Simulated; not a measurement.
Scan of the smearing width.
Ni3Sn (Pmmn, 8 atoms in the cell); DFT PBE, scalar-relativistic, plane waves, PAW; cutoff 420 eV, 8×8×8 k-mesh, no spin polarisation, Gaussian smearing.
ΔE is the free energy less its value at the smallest setting, 0.02 eV.
Dashed lines or grey bands mark the tolerance: 1 meV/atom.
On logarithmic panels, open markers lie below the reference value and filled ones above.
Values: 0.5 eV, 0.3 eV, 0.2 eV, 0.1 eV and 0.02 eV.

How do the results converge (to 1 meV/atom)?

The free energy at the last setting but one, 0.1 eV, is still more than 1 meV/atom from the smallest setting's value, so the scan doesn't show it converged. It is off by 46 meV/atom at 0.5 eV, 6 meV/atom at 0.2 eV and 1.4 meV/atom at 0.1 eV (always below it). The free energy falls with the width because it holds the −TS term of the fractional occupations.

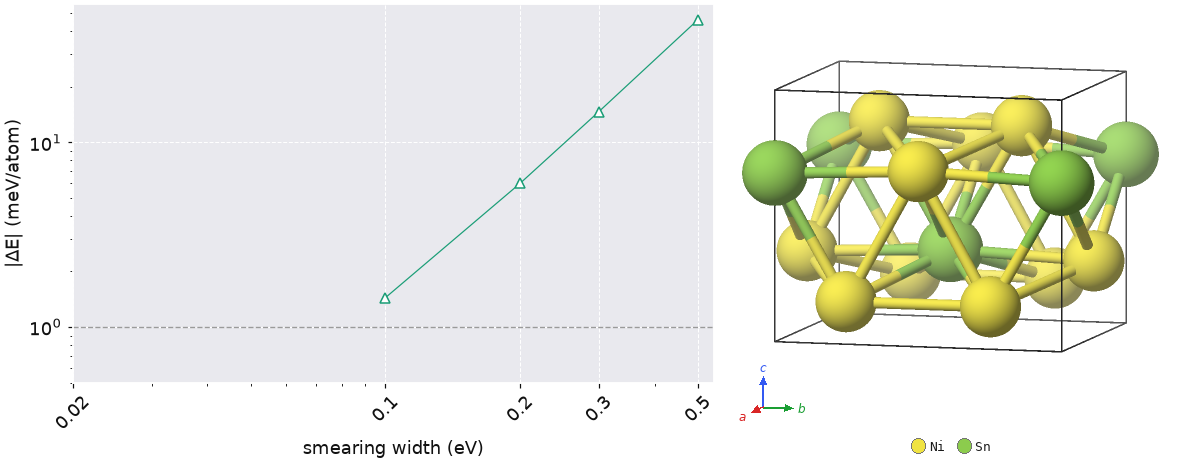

Beside the plot: the structure in its conventional cell.

Timing: 5 timed runs behind this (PBE single point; inputs of 8 atoms) needed 43 to 53 s of wall time each (median 50 s), on 2 threads of Intel Xeon at 2.5 GHz (Skylake/Cascade Lake) or Intel Xeon at 2.7 GHz. The hosts were shared with other jobs. The program was a development build.
